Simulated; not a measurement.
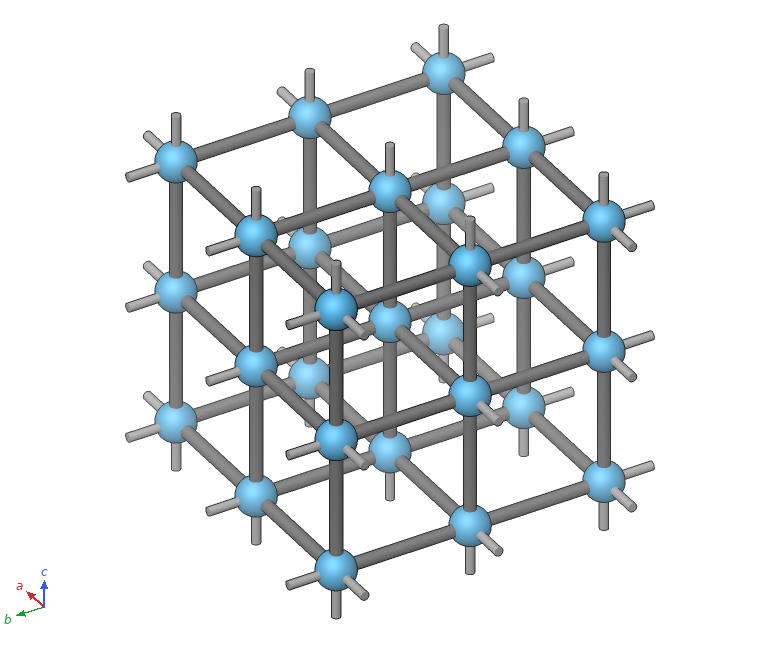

The picture shows a finite piece of the underlying net of a crystal structure, nodes on the atoms' positions. Nodes are coloured by topological kind. Edges to nodes outside the piece are drawn as stubs.

Question: What net is this?

Answer: A uninodal 6-connected, three-periodic net. It is the pcu net, known from NaCl, ReO3 and the B-X framework of perovskite.

Question: Give point symbol and coordination sequence.

Answer: 4¹²·6³, sequence 6, 18, 38, 66, 102.

Where the net comes from. BaTe (space group Fm-3m, No. 225). Coordinates: the end point of a relaxation with DFT r2SCAN, scalar-relativistic, plane waves, PAW. Bonds are taken as Ba–Te below 4 Å; no other contact counts. Atoms with one bond or none are removed and atoms with two bonds are replaced by edges, until no such atom is left. Ba and Te are 6-connected nodes.

Timing: the r2SCAN cell relaxation behind this (2 atoms in its input) took 30 s of wall time on one thread (processor not recorded). The program was a development build.
